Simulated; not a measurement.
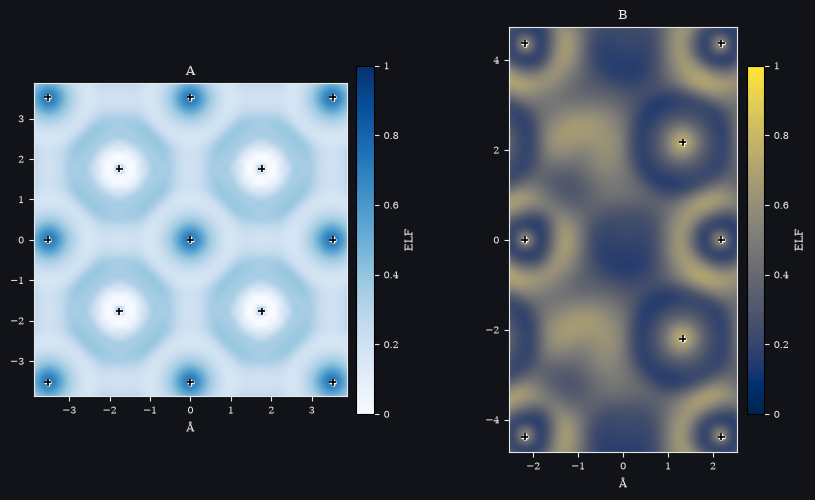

The ELF of 2 systems, each on a plane through atoms (crosses mark nuclei in the plane).

These are results of DFT PBEsol, scalar-relativistic, plane waves, PAW, not measurements.

System 1: SiNi, the (100) plane of the conventional cell. Space group P2₁3; changed on purpose from its base cell (volume × 0.94, shape and atoms relaxed); computed pressure about 14 GPa in this cell; computed without spin polarisation.

```xyz
8
Lattice="4.3768 0.0000 0.0000 0.0000 4.3768 0.0000 0.0000 0.0000 4.3768" Properties=species:S:1:pos:R:3 pbc="T T T"
Si    3.7064    3.7064    3.7064
Si    2.8587    0.6703    1.5180
Si    1.5180    2.8587    0.6703
Si    0.6703    1.5180    2.8587
Ni    0.6564    0.6564    0.6564
Ni    1.5320    3.7204    2.8448
Ni    2.8448    1.5320    3.7204
Ni    3.7204    2.8448    1.5320
```

System 2: Ni₃Ge, the (100) plane of the conventional cell. Space group Pm-3m; a cell that goes back to a database of computed crystals (as listed there, or changed since), not necessarily the ambient phase; computed without spin polarisation.

```yaml
crystal:
  lattice:
    - [3.52491, 0.00000, 0.00000]
    - [0.00000, 3.52491, 0.00000]
    - [0.00000, 0.00000, 3.52491]
  atoms:
    - { symbol: Ni, position: [0.50000, 0.00000, 0.50000] }
    - { symbol: Ni, position: [0.00000, 0.50000, 0.50000] }
    - { symbol: Ni, position: [0.50000, 0.50000, 0.00000] }
    - { symbol: Ge, position: [0.00000, 0.00000, 0.00000] }
```

Match each panel to its system.

Answer. Panel A is system 2, Ni₃Ge: the plane holds Ni and Ge. Ni–Ge (2.49 Å): the ELF is about 0.35 at the midpoint. Panel B is system 1, SiNi: the plane holds Si and Ni. Si–Ni (2.34 Å): the ELF peaks at about 0.65 in the valence shell of Si, 0.9 Å from its nucleus, and is about 0.45 at the midpoint.

Wall time of the runs: PBEsol cell relaxation (4 atoms), 59 s on one thread of Arm Neoverse N1; PBEsol relaxation (8 atoms), 62 s on 2 threads of AMD EPYC 7R43 (Zen 3). Launch command of the longer: `dft run input.yaml --threads 2 --pin off --max-ram 5120MiB --backend cpu --events-out ev --progress --plain --runs-dir out`. This isn't a like-for-like benchmark. The hosts were shared, and the program was a development build.
